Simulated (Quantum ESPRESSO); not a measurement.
**Single-point calculation, with input and output: MoTe₂ (part 2 of 2)**

MoTe₂ (P6₃/mmc, 6 atoms in the cell); Kohn-Sham DFT of a periodic cell, PBE, SG15 PBE 1.2, no spin polarisation (Quantum ESPRESSO 7.5); cutoff 952.4 eV, 8×8×2 k-mesh, fermi-dirac of 0.05 eV. The structure derives from an entry of the Crystallography Open Database. The volume is scaled by 1.04.

Geometry of the input (Å; fractional positions):
```
3.5645  0.0000  0.0000
-1.7822  3.0869  0.0000
0.0000  0.0000  14.1575
Te 0.6667  0.3333  0.3790
Te 0.3333  0.6667  0.8790
Te 0.6667  0.3333  0.1210
Te 0.3333  0.6667  0.6210
Mo 0.6667  0.3333  0.7500
Mo 0.3333  0.6667  0.2500
```

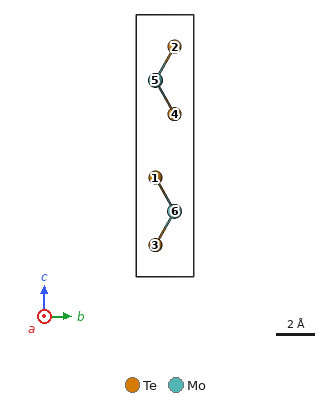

Fig. 1: The structure as given in the input (ball-and-stick view of the cell of the calculation, along the a axis; atoms are numbered from 1 in the order of the input).

## Log, continued
```
   -48.2127 -48.2127 -24.0503 -24.0503 -24.0478 -24.0478 -24.0418 -24.0418
   -24.0344 -24.0344 -23.9916 -23.9916 -23.9898 -23.9898 -23.9890 -23.9890
   -23.9793 -23.9793 -23.9633 -23.9633 -23.9543 -23.9543 -22.3106 -22.3106
   -22.2835 -22.2835 -22.2353 -22.2353   0.7481   0.7481   1.4712   1.4712
     8.1903   8.1903   9.3176   9.3176   9.8174   9.8174  10.8931  10.8931
    11.2908  11.2908  11.5376  11.5376  11.8448  11.8448  14.0655  14.0655
    14.5726  14.5726  14.9355  14.9355  15.9082  15.9082  18.7469  18.7469
    19.8123  19.8123  20.2294  20.2294

          k = 0.0000 0.4330 0.0000 ( 10374 PWs)   bands (ev):

   -48.2100 -48.2100 -24.0567 -24.0563 -24.0449 -24.0446 -24.0346 -24.0345
   -24.0282 -24.0281 -23.9962 -23.9953 -23.9949 -23.9934 -23.9905 -23.9901
   -23.9807 -23.9792 -23.9611 -23.9610 -23.9510 -23.9504 -22.3252 -22.3252
   -22.2909 -22.2909 -22.2432 -22.2432   1.4071   1.6206   1.8053   2.0605
     7.6660   7.9430   8.4161   8.5987   8.7455   9.5490  10.4163  10.5069
    10.7078  11.2246  11.4852  11.7188  11.9106  12.0901  13.8435  13.9907
    14.1530  14.3294  14.8939  15.7411  16.1541  16.2702  16.9927  17.8755
    18.3553  18.8243  18.8550  19.8735

          k = 0.0000 0.4330-0.1259 ( 10384 PWs)   bands (ev):

   -48.2100 -48.2100 -24.0565 -24.0565 -24.0447 -24.0447 -24.0346 -24.0346
   -24.0282 -24.0282 -23.9958 -23.9958 -23.9942 -23.9942 -23.9903 -23.9903
   -23.9799 -23.9799 -23.9611 -23.9611 -23.9507 -23.9507 -22.3252 -22.3252
   -22.2909 -22.2909 -22.2432 -22.2432   1.4840   1.4840   1.9626   1.9626
     7.8021   7.8021   8.4019   8.4019   9.2514   9.2514  10.4593  10.4593
    10.9062  10.9062  11.6557  11.6557  12.0024  12.0024  14.0514  14.0514
    14.0605  14.0605  15.4779  15.4779  16.0098  16.0098  17.3570  17.3570
    18.7797  18.7797  19.5498  19.5499

          k = 0.0000-0.5774 0.0000 ( 10396 PWs)   bands (ev):

   -48.2089 -48.2089 -24.0595 -24.0592 -24.0436 -24.0433 -24.0316 -24.0315
   -24.0256 -24.0255 -23.9985 -23.9976 -23.9960 -23.9944 -23.9907 -23.9904
   -23.9810 -23.9794 -23.9602 -23.9602 -23.9495 -23.9489 -22.3424 -22.3424
   -22.2828 -22.2828 -22.2465 -22.2465   1.8420   1.9700   2.1202   2.2514
     7.0704   7.3373   7.9511   8.0431   8.9141   9.5853  10.2525  10.3488
    10.7747  10.9275  11.7389  11.7988  12.0654  12.3326  13.8824  13.9386
    14.0766  14.3723  15.1703  15.7457  16.2824  16.3161  16.5472  16.6646
    17.9635  18.9130  18.9730  19.0393

          k = 0.0000-0.5774-0.1259 ( 10420 PWs)   bands (ev):

   -48.2089 -48.2089 -24.0594 -24.0594 -24.0434 -24.0434 -24.0316 -24.0316
   -24.0256 -24.0256 -23.9981 -23.9981 -23.9952 -23.9952 -23.9905 -23.9905
   -23.9801 -23.9801 -23.9603 -23.9603 -23.9492 -23.9492 -22.3424 -22.3424
   -22.2828 -22.2828 -22.2465 -22.2465   1.8917   1.8917   2.2002   2.2002
     7.1979   7.1979   7.9650   7.9650   9.2924   9.2924  10.2983  10.2983
    10.8200  10.8200  11.7842  11.7842  12.1982  12.1982  13.9059  13.9059
    14.2402  14.2402  15.5988  15.5988  16.0272  16.0272  16.6739  16.6739
    18.3757  18.3757  19.2097  19.2098

          k = 0.1250 0.2165 0.0000 ( 10383 PWs)   bands (ev):

   -48.2134 -48.2134 -24.0484 -24.0482 -24.0482 -24.0480 -24.0444 -24.0442
   -24.0369 -24.0368 -23.9922 -23.9908 -23.9888 -23.9881 -23.9876 -23.9867
   -23.9800 -23.9787 -23.9643 -23.9637 -23.9558 -23.9549 -22.3164 -22.3164
   -22.2695 -22.2695 -22.2348 -22.2348   0.4636   0.7453   1.1139   1.5103
     7.6629   8.8298   9.4084   9.7319   9.7832  10.3742  10.6047  10.7916
    11.2678  11.2852  11.6489  11.8003  12.0549  12.2465  13.9093  14.3056
    14.5156  14.5237  14.7728  14.8192  15.6621  16.0599  19.2413  19.7962
    20.3588  20.5137  20.7279  20.7728

          k = 0.1250 0.2165-0.1259 ( 10386 PWs)   bands (ev):

   -48.2134 -48.2134 -24.0483 -24.0483 -24.0481 -24.0481 -24.0443 -24.0443
   -24.0369 -24.0369 -23.9915 -23.9915 -23.9886 -23.9886 -23.9870 -23.9870
   -23.9793 -23.9793 -23.9640 -23.9640 -23.9554 -23.9554 -22.3164 -22.3164
   -22.2695 -22.2695 -22.2348 -22.2348   0.5688   0.5688   1.3463   1.3463
     8.0694   8.0694   9.7315   9.7315  10.1706  10.1706  10.6639  10.6639
    11.2806  11.2806  11.6967  11.6967  12.0985  12.0985  14.1093  14.1093
    14.6270  14.6270  14.7161  14.7161  15.8459  15.8459  19.5742  19.5742
    20.4772  20.4772  20.8503  20.8503

          k = 0.1250 0.3608 0.0000 ( 10390 PWs)   bands (ev):

   -48.2108 -48.2108 -24.0530 -24.0528 -24.0446 -24.0444 -24.0378 -24.0377
   -24.0319 -24.0318 -23.9963 -23.9948 -23.9936 -23.9929 -23.9881 -23.9878
   -23.9811 -23.9796 -23.9619 -23.9617 -23.9522 -23.9515 -22.3072 -22.3072
   -22.2966 -22.2966 -22.2468 -22.2468   1.1452   1.3880   1.6173   1.9244
     8.0749   8.4970   8.9074   8.9144   9.1605   9.4910   9.8909  10.3091
    10.9697  11.0458  11.3444  11.5598  11.9822  12.0721  13.4689  14.1091
    14.1665  14.3533  14.4499  15.1571  15.5571  16.4590  18.0773  19.0985
    19.3893  19.7787  20.0741  20.6066

          k = 0.1250 0.3608-0.1259 ( 10390 PWs)   bands (ev):

   -48.2108 -48.2108 -24.0529 -24.0529 -24.0445 -24.0445 -24.0377 -24.0377
   -24.0318 -24.0318 -23.9956 -23.9956 -23.9933 -23.9933 -23.9879 -23.9879
   -23.9803 -23.9803 -23.9618 -23.9618 -23.9519 -23.9519 -22.3072 -22.3072
   -22.2966 -22.2966 -22.2468 -22.2468   1.2329   1.2329   1.8041   1.8041
     8.2895   8.2895   8.8171   8.8171   9.3741   9.3741  10.1801  10.1801
    10.9994  10.9994  11.3934  11.3934  12.0304  12.0304  13.7519  13.7519
    14.2219  14.2219  14.9005  14.9005  15.9458  15.9458  18.5073  18.5073
    19.9678  19.9678  20.3817  20.3817

          k = 0.1250 0.5052 0.0000 ( 10421 PWs)   bands (ev):

   -48.2089 -48.2089 -24.0570 -24.0568 -24.0420 -24.0417 -24.0328 -24.0327
   -24.0283 -24.0283 -23.9994 -23.9979 -23.9972 -23.9964 -23.9874 -23.9871
   -23.9819 -23.9802 -23.9605 -23.9605 -23.9496 -23.9491 -22.3336 -22.3336
   -22.2828 -22.2828 -22.2554 -22.2554   1.8042   1.9523   2.0972   2.2594
     7.4109   7.6493   8.1645   8.1992   8.9764   9.6134   9.8869  10.0916
    10.7607  10.8704  11.0014  11.1217  12.1514  12.3272  13.7810  14.0620
    14.1268  14.4376  14.7248  15.3834  15.5426  16.6421  16.7190  17.3898
    19.1778  19.2390  19.6520  20.1195

          k = 0.1250 0.5052-0.1259 ( 10418 PWs)   bands (ev):

   -48.2089 -48.2089 -24.0569 -24.0569 -24.0418 -24.0418 -24.0328 -24.0328
   -24.0283 -24.0283 -23.9987 -23.9987 -23.9968 -23.9968 -23.9872 -23.9872
   -23.9810 -23.9810 -23.9605 -23.9605 -23.9494 -23.9494 -22.3336 -22.3336
   -22.2828 -22.2828 -22.2554 -22.2554   1.8595   1.8595   2.1970   2.1970
     7.5282   7.5282   8.1519   8.1519   9.2767   9.2767  10.0717  10.0717
    10.8236  10.8236  11.0013  11.0013  12.2420  12.2420  13.9350  13.9350
    14.2162  14.2162  15.1378  15.1378  15.8778  15.8778  17.2666  17.2666
    19.3237  19.3237  19.8344  19.8345

          k = 0.2500 0.4330 0.0000 ( 10419 PWs)   bands (ev):

   -48.2089 -48.2089 -24.0540 -24.0539 -24.0397 -24.0395 -24.0346 -24.0346
   -24.0315 -24.0314 -24.0017 -24.0000 -23.9956 -23.9952 -23.9853 -23.9852
   -23.9829 -23.9812 -23.9608 -23.9608 -23.9498 -23.9494 -22.3220 -22.3220
   -22.2827 -22.2827 -22.2670 -22.2670   1.7691   1.9334   2.0769   2.2647
     7.9186   8.0364   8.3747   8.5359   9.2862   9.3578   9.5197   9.8331
     9.8763  10.1347  11.0348  11.2394  12.1444  12.2967  13.6133  14.1052
    14.1066  14.2166  14.5373  14.9308  15.6069  16.7198  17.4416  17.9284
    18.7037  19.7657  20.2874  20.2909

          k = 0.2500 0.4330-0.1259 ( 10410 PWs)   bands (ev):

   -48.2089 -48.2089 -24.0539 -24.0539 -24.0396 -24.0396 -24.0346 -24.0346
   -24.0315 -24.0315 -24.0009 -24.0009 -23.9954 -23.9954 -23.9853 -23.9853
   -23.9820 -23.9820 -23.9608 -23.9608 -23.9496 -23.9496 -22.3220 -22.3220
   -22.2827 -22.2827 -22.2670 -22.2670   1.8289   1.8289   2.1931   2.1931
     7.9916   7.9916   8.4371   8.4371   9.1937   9.1937   9.8176   9.8176
    10.0610  10.0610  11.0483  11.0483  12.2159  12.2159  13.8689  13.8689
    14.1922  14.1922  14.6577  14.6577  16.1167  16.1167  17.9618  17.9618
    19.0321  19.0321  19.8672  19.8672

          k = 0.2500 0.5774 0.0000 ( 10439 PWs)   bands (ev):

   -48.2082 -48.2082 -24.0542 -24.0541 -24.0377 -24.0374 -24.0330 -24.0329
   -24.0318 -24.0317 -24.0043 -24.0026 -23.9960 -23.9957 -23.9840 -23.9839
   -23.9838 -23.9820 -23.9606 -23.9606 -23.9488 -23.9486 -22.3252 -22.3252
   -22.2783 -22.2783 -22.2770 -22.2770   2.1078   2.1703   2.3323   2.3974
     7.8071   7.9574   8.0408   8.2142   9.1158   9.1880   9.4599   9.6209
     9.7370   9.8061  10.8230  11.0090  12.3320  12.5434  13.6891  13.7488
    13.9897  14.6896  14.7267  14.8818  15.9506  16.5917  17.0364  17.5002
    17.8308  19.1984  19.9091  21.2979

          k = 0.2500 0.5774-0.1259 ( 10454 PWs)   bands (ev):

   -48.2082 -48.2082 -24.0542 -24.0542 -24.0376 -24.0376 -24.0330 -24.0330
   -24.0317 -24.0317 -24.0035 -24.0035 -23.9959 -23.9959 -23.9839 -23.9839
   -23.9829 -23.9829 -23.9606 -23.9606 -23.9487 -23.9487 -22.3252 -22.3252
   -22.2783 -22.2783 -22.2770 -22.2770   2.1347   2.1347   2.3692   2.3692
     7.8834   7.8834   8.1269   8.1269   9.1353   9.1353   9.3881   9.3881
    10.0497  10.0497  10.7864  10.7864  12.4271  12.4271  13.7274  13.7274
    14.3765  14.3765  14.7693  14.7693  16.0857  16.0857  17.5499  17.5499
    18.5866  18.5866  19.7813  19.7813

     the Fermi energy is    13.0302 ev

!    total energy              =    -973.54142117 Ry
     estimated scf accuracy    <          5.6E-10 Ry
     smearing contrib. (-TS)   =      -0.00000222 Ry
     internal energy E=F+TS    =    -973.54141895 Ry

     The total energy is F=E-TS. E is the sum of the following terms:
     one-electron contribution =    -439.12675634 Ry
     hartree contribution      =     246.89659188 Ry
     xc contribution           =    -105.44617729 Ry
     ewald contribution        =    -675.86507721 Ry

     convergence has been achieved in  10 iterations

     Forces acting on atoms (cartesian axes, Ry/au):

     atom    1 type  1   force =     0.00000000    0.00000000   -0.01150838
     atom    2 type  1   force =     0.00000000    0.00000000   -0.01150838
     atom    3 type  1   force =    -0.00000000   -0.00000000    0.01150838
     atom    4 type  1   force =     0.00000000    0.00000000    0.01150838
     atom    5 type  2   force =    -0.00000000    0.00000000    0.00000000
     atom    6 type  2   force =     0.00000000   -0.00000000   -0.00000000

     Total force =     0.023017     Total SCF correction =     0.000010

     Computing stress (Cartesian axis) and pressure

          total   stress  (Ry/bohr**3)                   (kbar)     P=       -5.87
  -0.00003410  -0.00000000   0.00000000           -5.02       -0.00        0.00
  -0.00000000  -0.00003410   0.00000000           -0.00       -5.02        0.00
   0.00000000   0.00000000  -0.00005153            0.00        0.00       -7.58

=------------------------------------------------------------------------------=
   JOB DONE.
=------------------------------------------------------------------------------=
```

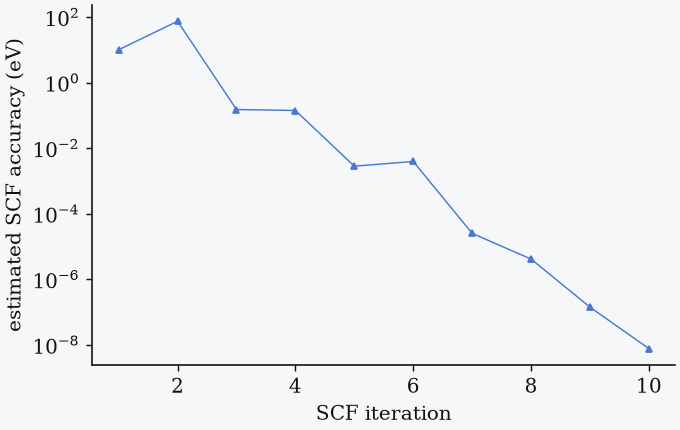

Fig. 2: Convergence of the self-consistent field: estimated SCF accuracy against the iteration. The field takes 10 iterations in all.

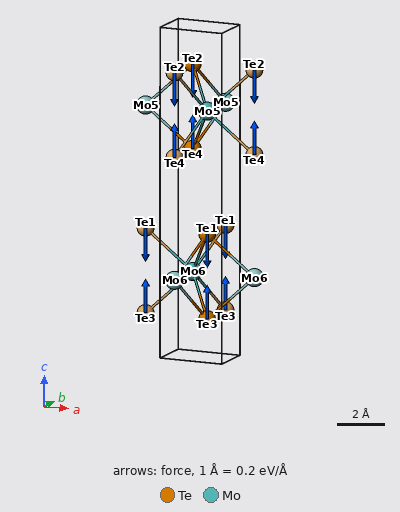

Fig. 3: Forces on the atoms as blue arrows (ball-and-stick view of the cell of the calculation, seen slightly off an axis; neighbours outside the cell are drawn fainter; atoms are numbered from 1 in the order of the input). The largest act on all 4 Te atoms (0.30 eV/Å). The geometry is not a stationary point of this energy.

The PBE single point behind this (6 atoms in its input) took 2.4 min of wall time on 2 MPI ranks of Arm Neoverse V1. The command was `OMP_NUM_THREADS=1 mpirun -n 2 pw.x -nk 2 -in pw.in > pw.out`. The host was shared, so the time is rough.
